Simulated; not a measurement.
The structure in question:

```cif
data_structure
_symmetry_space_group_name_H-M 'I m -3 m'
_symmetry_Int_Tables_number 229
_cell_length_a 3.3244
_cell_length_b 3.3244
_cell_length_c 3.3244
_cell_angle_alpha 90.000
_cell_angle_beta 90.000
_cell_angle_gamma 90.000
_cell_volume 36.74
loop_
_atom_site_label
_atom_site_type_symbol
_atom_site_symmetry_multiplicity
_atom_site_Wyckoff_symbol
_atom_site_fract_x
_atom_site_fract_y
_atom_site_fract_z
_atom_site_occupancy
Ta1 Ta 2 a 0.00000 0.00000 0.00000 1
```

Summarise the structure in words.

The element is tantalum. It takes space group Im-3m (No. 229) on a body-centred cubic lattice. The arrangement is known as body-centred cubic (W type). The cell holds two atoms. Ta is linked to eight Ta in a cubic arrangement at 2.88 Å. Some metal-metal contacts may not be counted. The bonds build a three-dimensional framework.

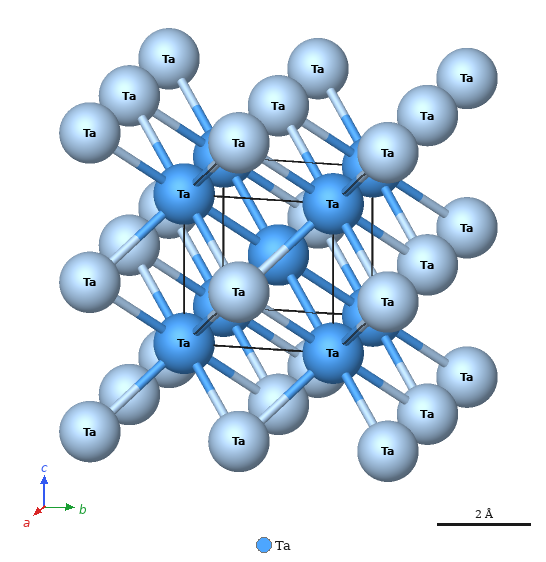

Drawn in the ball-and-stick manner and seen slightly off an axis. The wireframe shows the conventional unit cell. Atoms just outside the outline that bond to atoms inside are added, in fainter colours.

The model was built from a structure as deposited in the Crystallography Open Database. The cell was then strained or its atoms displaced on purpose. It went into a calculation with the program.

At this level of theory the cell isn't at rest (stretched, at -7 GPa), so its distances can differ from those at equilibrium, the more so the softer the solid.

Timing: the run behind this needed 2.8 s of wall time on one thread of Arm Neoverse V2, with a peak memory of 0.34 GiB. Command: `dft run input.yaml --threads 1 --pin off --max-ram 3072MiB --backend cpu --events-out ev --progress --plain --runs-dir out`. The host was shared with other jobs. The program was a development build.
